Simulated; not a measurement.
# TiO₂ (slab): what the fields show

Input

```
crystal:
  lattice:
    - [3.7992165382, 0.0, 0.0]
    - [0.0, 3.7992165382, 0.0]
    - [0.0, 0.0, 25.5407559876]
  atoms:
    - { symbol: O, position: [0.5, 0.0, 0.2936483166] }
    - { symbol: Ti, position: [0.5, 0.5, 0.3101658796] }
    - { symbol: O, position: [0.0, 0.5, 0.3266834425] }
    - { symbol: O, position: [0.5, 0.5, 0.3885653768] }
    - { symbol: Ti, position: [0.0, 0.5, 0.4050829398] }
    - { symbol: O, position: [0.0, 0.0, 0.4216005028] }
    - { symbol: O, position: [0.0, 0.5, 0.483482437] }
    - { symbol: Ti, position: [0.0, 0.0, 0.5] }
    - { symbol: O, position: [0.5, 0.0, 0.516517563] }
    - { symbol: O, position: [0.0, 0.0, 0.5783994972] }
    - { symbol: Ti, position: [0.5, 0.0, 0.5949170602] }
    - { symbol: O, position: [0.5, 0.5, 0.6114346232] }
    - { symbol: O, position: [0.5, 0.0, 0.6733165575] }
    - { symbol: Ti, position: [0.5, 0.5, 0.6898341204] }
    - { symbol: O, position: [0.0, 0.5, 0.7063516834] }
basis:
  ecutwfc: 420
kpoints:
  mp_grid: { grid: [7, 7, 1] }
hamiltonian:
  xc: pbe
scf:
  occupations: { method: gaussian, width: 0.05 }
output:
  forces: true
  eigenvalues: true
  write_density: true
  write_potential: true
  elf: true
  volumetric_format: npy
relax:
  adjacent_minimum: "off"
  f_tol: 0.02
  max_steps: 60
efield:
  axis: 3
  dipole_correction: true
```

Launched as:

```sh
dft run input.yaml --threads 2 --pin off --max-ram 5120MiB --backend cpu --events-out ev --progress --plain --runs-dir out
```

The fields are those of the relaxed geometry.

Computed without spin polarisation.

All numbers below come from DFT PBE, scalar-relativistic, plane waves, PAW.

The density is the valence pseudo-density of a PAW calculation; it isn't the true density close to the nuclei.

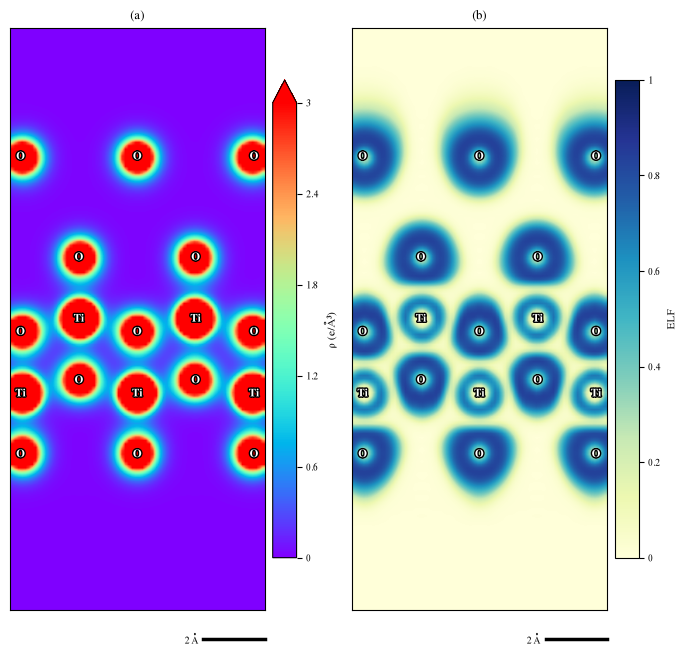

Figure 1. (a) valence electron density; (b) electron localisation function on the (100) plane of the calculation cell, a cut from vacuum to vacuum.

What does the map show?

Answer. The section cuts through O and Ti sites.
Ti–O (1.95 Å): the density is about 0.71 e/Å³ at the midpoint; the ELF peaks at about 0.85 in the valence shell of O, 0.6 Å from its nucleus, and is about 0.20 at the midpoint (no shared electron pair shows on this line).
Ti–O (1.98 Å): ρ is about 0.68 e/Å³ halfway; the ELF peaks at about 0.80 in the valence shell of O, 0.6 Å from its nucleus, and is about 0.20 at the midpoint (no shared electron pair shows on this line).
The density dies away to nearly zero in the vacuum.
The features right at Ti lie inside the PAW spheres, where the map follows smoothed inner orbitals and isn't to be read closely.

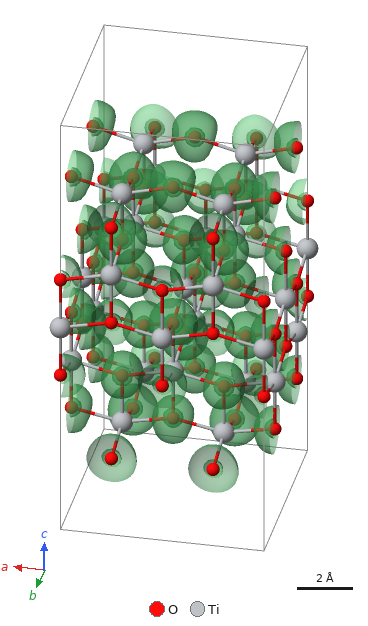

Figure 2. Isosurface of the electron localisation function at 0.7 (green), seen at an oblique angle. Core shells and regions of very low density are left out. Sticks mark near contacts.

Describe the localisation domains.

Answer. The ELF exceeds this value in ten regions wrapped around O (the valence shell of each), counted in one cell of 15 atoms. Counts are for one cell; the picture repeats the cell along the surface. Profiles from the grid: Ti–O (1.93 Å): the ELF peaks at about 0.85 in the valence shell of O, 0.6 Å from its nucleus, and is about 0.25 at the midpoint: no localised pair shows between them.

Does the calculation give a band gap?

Answer. It is gapped, with a Kohn–Sham gap of 1.5 eV on the k-point mesh (the band edges may lie off the mesh, which would make the gap smaller).

Cost: the PBE relaxation behind this (15 atoms in its input) took 2.9 min of wall time on 2 threads of Intel Xeon at 2.5 GHz (Skylake/Cascade Lake), with a peak memory of 0.88 GiB. The host was shared, and the program was a development build.
